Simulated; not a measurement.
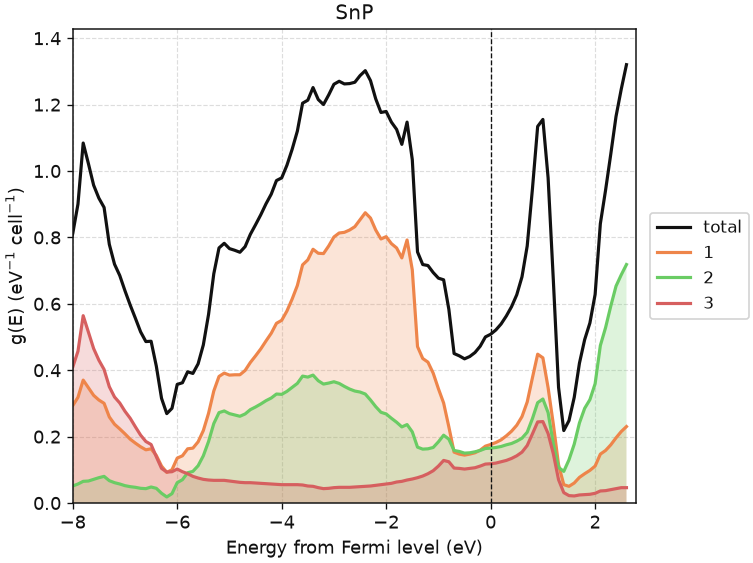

Density of states. Energies are counted from the Fermi level. The partial curves are projected on Löwdin-orthogonalised atomic shells.

System: SnP, space group I4mm (No. 107), 2 atoms in the primitive cell; a = 3.841 Å, c = 6.070 Å (tetragonal axes).

Level of theory: r2SCAN+rVV10, built-in PAW, spin-orbit coupling, no magnetisation, 10×10×10 k mesh in the self-consistent step, 500 eV cutoff, Fermi-Dirac smearing of 0.1 eV.

**The numbered curves are projections. Which is which? The candidates: P p, Sn p, Sn s.**

1 is P p; 2 is Sn p; 3 is Sn s.

**What is the density of states at the Fermi level?**

It is a metal. The density of states at the Fermi level is about 0.51 per eV and cell (mean within 0.25 eV), or 0.25 per atom.

The density of states comes from the program's own step for it, whose mesh and broadening can differ from those of the self-consistent step. The PAW data sets were made with another functional. The cell comes from a database of computed structures, and whether it is the stable form of this composition wasn't checked.

Cost: the run behind this (2 atoms in its input) needed 90 s of wall time on one thread of Intel Xeon Platinum 8581C (Emerald Rapids), with a peak memory of 0.93 GiB. The host was shared, so the time is rough. The program was a development build.
